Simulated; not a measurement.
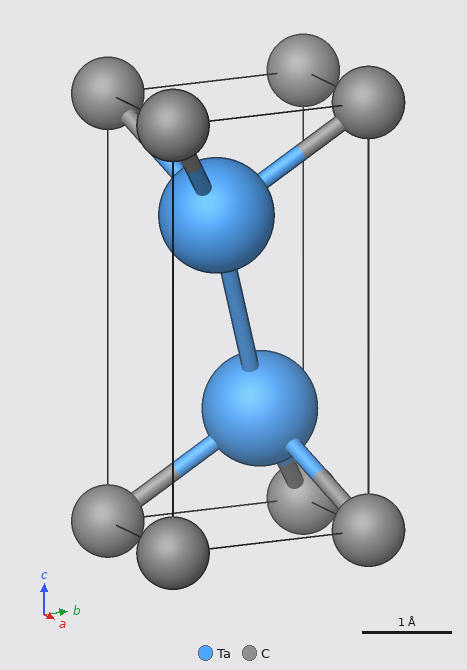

The structure above is drawn in ball-and-stick style and viewed slightly off an axis. Lines trace the edges of the conventional unit cell.

Work out the formula from the picture.

Answer. Ta₂C. The cell holds 2 Ta, 1 C, counting shared atoms by their share.

What kind of lattice is this?

Answer. Primitive hexagonal lattice; the crystal system is trigonal.

Space group?

Answer. P-3m1 (No. 164), with Ta on 2d and C on 1a.

Origin of the cell: a measured structure from the Crystallography Open Database. Earlier steps of the study may have refined or changed the cell and positions. The program was used for an electronic-structure calculation on it.

Timing: a run of the calculation behind this (2 SCF iterations) took 9.7 s (wall time) on one thread of Arm Neoverse V2. Shared host; development build.
